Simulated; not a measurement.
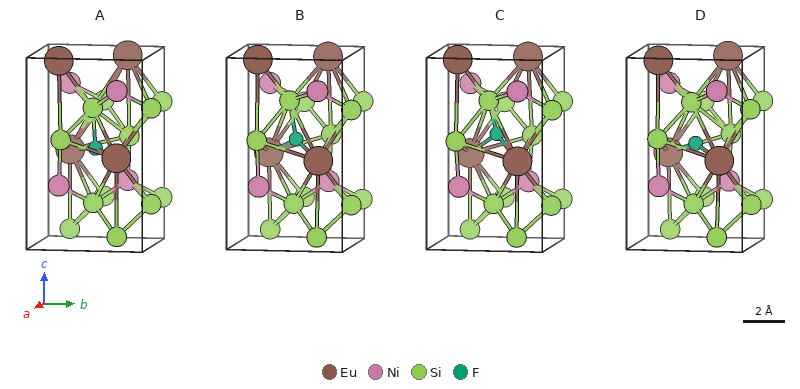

4 geometries from one relaxation of a defect cell of composition Eu₄Si₁₂Ni₄F, in shuffled order. A ball-and-stick model of the cell of the calculation (origin shifted), seen slightly off an axis.

Atoms near the defect were shaken at random by about 0.05 Å in each direction, so part of the fall in energy undoes that.

All numbers below come from DFT r2SCAN, scalar-relativistic, plane waves, PAW. (plane-wave cutoff 500 eV; k-point mesh 4 × 4 × 2; occupations gaussian; smearing width 0.05 eV; mesh shifted by (0.5, 0.5, 0.5); collinear spin; atoms relaxed in a fixed cell; force threshold 0.03 eV/Å; at most 40 steps)

### Order the frames from highest to lowest energy.

A, D, B, C. They are steps 0, 2, 3, 11, at +2.567 eV per cell of the calculation, +0.503 eV per cell of the calculation, +0.229 eV per cell of the calculation relative to the last. The largest move is that of the F atom, 0.72 Å roughly along [−1 0 3]. By element the largest moves are F 0.72 Å, Si 0.44 Å, Eu 0.22 Å, Ni 0.07 Å. The lattice vectors keep their values. Among the contacts that change: Si–Si 2.667 → 3.223 Å, Eu–Si 3.036 → 3.539 Å, Eu–Si 3.121 → 3.539 Å, Eu–F 2.057 → 2.401 Å. Bond angles that change, for instance: Eu–F–Eu 163.2° → 121.5°, Eu–F–Si 96.2° → 115.9°, Eu–F–Si 97.9° → 115.9°. The energy falls by 2.567 eV per cell of the calculation in 9 accepted moves (11 points after the start). The largest force component goes from 5.1 to 0.01 eV/Å. The line search rejected the trial step at point 7 of the run, counted from 0. 1 step only repeated the SCF at the same geometry. Cost: 16 min on 8 threads of AMD EPYC 7R43 64-Core Processor (Zen 3), on a shared host, peak memory 3.9 GiB.

Limits of the set-up: the periodic images lie only 5.8 Å apart, so the values are limited by the cell's size; 4f states are treated without a Hubbard U.
